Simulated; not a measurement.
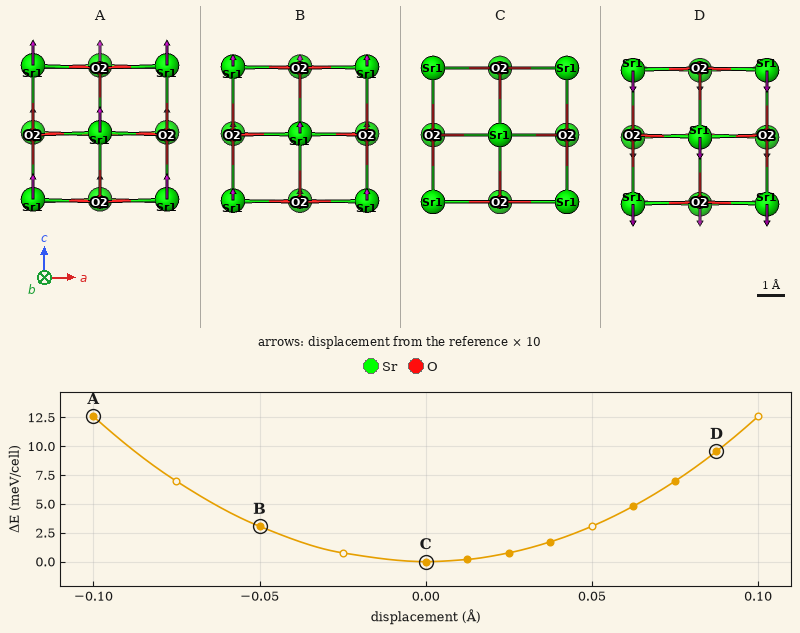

Energy scan for a crystal of SrO (Fm-3m), in which the whole Sr sublattice is shifted rigidly, towards the nearest copy of atom 2 (O) at 2.570 Å, all else fixed. The lettered frames are marked on the plot. Hollow markers are points alike by symmetry, not computed again. Style: ball-and-stick. Shown: the conventional cell (4 times the calculation's cell), along the b axis. Purple arrows: displacements from the reference. Lengths and directions refer to the drawn axes.

Theory: DFT r2SCAN, scalar-relativistic, plane waves, PAW. (plane-wave cutoff 500 eV; k-point mesh 8 × 8 × 8; occupations gaussian; smearing width 0.05 eV; no spin polarisation). Energies (free energies at the smearing named) are counted from the cell as listed in its source, which wasn't relaxed.

Read off the main features of the energy profile.

Answer. Of the computed points the lowest is at the displacement 0.00 Å, 0.0 meV/cell. The end points stand at 12.6 meV/cell (−0.10 Å) and 12.6 meV/cell (0.10 Å). The curvature at zero is about 2.4 eV/Å² per cell. The well is symmetric. At the highest point the shortest interatomic distance is 2.47 Å, against 2.57 Å in the reference. The distortion takes the space group from Fm-3m to I4mm.

Run times: 7 of the runs behind this (r2SCAN single point; inputs of 2 atoms) needed 2 to 6.8 s of wall time each (median 5.1 s), on one thread of Arm Neoverse V2. Launch command: `dft run input.yaml --threads 1 --pin off --max-ram 2560MiB --backend cpu --events-out ev --progress --plain --runs-dir out`. The hosts were shared, and the program was a development build.
